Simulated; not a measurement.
System: a slab cut from Al₂Ru (slab content Al₁₆Ru₈), space group I4/mmm (No. 139).

Structure:
```yaml
crystal:
  lattice:
    - [-1.57490, 1.57490, 4.23720]
    - [1.57490, -1.57490, 4.23720]
    - [1.57490, 1.57490, -4.23720]
  atoms:
    - { symbol: Al, position: [0.65940, 0.65940, 0.00000] }
    - { symbol: Al, position: [0.34060, 0.34060, 0.00000] }
    - { symbol: Ru, position: [0.00000, 0.00000, 0.00000] }
```

Input of one of the runs behind the figure:
```
crystal:
  lattice:
    - [3.1497134196, 0.0, 0.0]
    - [0.0, 8.4744729757, 0.0]
    - [0.0, 0.0, 26.0239969687]
  atoms:
    - { symbol: Al, position: [0.5, 0.8406423933, 0.2881955454] }
    - { symbol: Al, position: [0.5, 0.1593576067, 0.2881955454] }
    - { symbol: Ru, position: [0.5, 0.5, 0.2881955454] }
    - { symbol: Al, position: [0.0, 0.3406423933, 0.3487111039] }
    - { symbol: Al, position: [0.0, 0.6593576067, 0.3487111039] }
    - { symbol: Ru, position: [0.0, 0.0, 0.3487111039] }
    - { symbol: Al, position: [0.5, 0.8406423933, 0.4092266623] }
    - { symbol: Al, position: [0.5, 0.1593576067, 0.4092266623] }
    - { symbol: Ru, position: [0.5, 0.5, 0.4092266623] }
    - { symbol: Al, position: [0.0, 0.3406423933, 0.4697422208] }
    - { symbol: Al, position: [0.0, 0.6593576067, 0.4697422208] }
    - { symbol: Ru, position: [0.0, 0.0, 0.4697422208] }
    - { symbol: Al, position: [0.5, 0.8406423933, 0.5302577792] }
    - { symbol: Al, position: [0.5, 0.1593576067, 0.5302577792] }
    - { symbol: Ru, position: [0.5, 0.5, 0.5302577792] }
    - { symbol: Al, position: [0.0, 0.3406423933, 0.5907733377] }
    - { symbol: Al, position: [0.0, 0.6593576067, 0.5907733377] }
    - { symbol: Ru, position: [0.0, 0.0, 0.5907733377] }
    - { symbol: Al, position: [0.5, 0.8406423933, 0.6512888961] }
    - { symbol: Al, position: [0.5, 0.1593576067, 0.6512888961] }
    - { symbol: Ru, position: [0.5, 0.5, 0.6512888961] }
    - { symbol: Al, position: [0.0, 0.3406423933, 0.7118044546] }
    - { symbol: Al, position: [0.0, 0.6593576067, 0.7118044546] }
    - { symbol: Ru, position: [0.0, 0.0, 0.7118044546] }
basis:
  ecutwfc: 420
kpoints:
  mp_grid: { grid: [11, 4, 1] }
hamiltonian:
  xc: pbe
scf:
  occupations: { method: gaussian, width: 0.1 }
output:
  forces: true
  eigenvalues: true
relax:
  adjacent_minimum: "off"
  f_tol: 0.02
  max_steps: 60
efield:
  axis: 3
  dipole_correction: true
  ramp_width: 0.04
```

Launched with:
```bash
dft run input.yaml --threads 2 --pin off --max-ram 5120MiB --backend cpu --events-out ev --progress --plain --runs-dir out
```

Method: spacing and rumpling of the atomic planes of a slab cut from the relaxed bulk cell along the Miller plane (conventional indices), bottom to top, after all atoms relax, plane waves with PAW datasets, Γ-centred k mesh. Level: PBE, no spin polarisation.

- space group in which the indices count: 139
- Miller index h: 1
- Miller index k: 0
- Miller index l: 0
- top plane: Al2Ru
- bottom plane: Al2Ru
- planes: 8
- surface cell: (1, 1)
- slab thickness as cut: 11.02 Å
- vacuum: 15 Å
- surface area: 26.69 Å²
- surface a: 3.15 Å
- surface b: 8.474 Å
- surface angle: 90 °
- slab atoms: 24
- wave cutoff: 420 eV
- k mesh: 11×4×1
- occupations: Gaussian
- smearing width: 0.1 eV
- boundary: dipole corrected

What does the calculation give for the spacing change of each pair of planes? The cases: 1–2; 2–3; 3–4; 4–5; 5–6; 6–7; 7–8.

The least value, −0.092 Å, is that of 1–2 and 7–8, and the largest, 0.024 Å, that of 2–3 and 6–7.

```
pair of planes  spacing change (Å)  spacing to next (Å)
           1–2              -0.092                1.483
           2–3               0.024                1.599
           3–4               0.001                1.576
           4–5               0.007                1.582
           5–6               0.001                1.576
           6–7               0.024                1.599
           7–8              -0.092                1.483
```

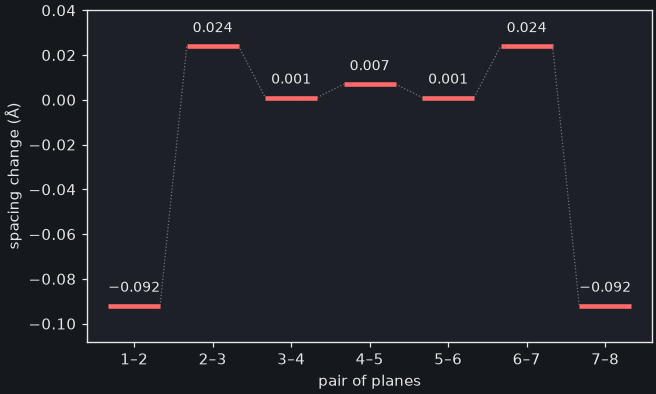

Note: coarse k mesh; k mesh lowers the symmetry; xc potential rough in thin density.

Wall times, where recorded: PBE single point (2 runs, 3 to 24 atoms), 11 s to 2.8 min each; PBE relaxation (24 atoms), 9.6 min. They ran on 2 threads of Intel Xeon at 2.7 GHz. This isn't a like-for-like benchmark. The hosts were shared, and the program was a development build.
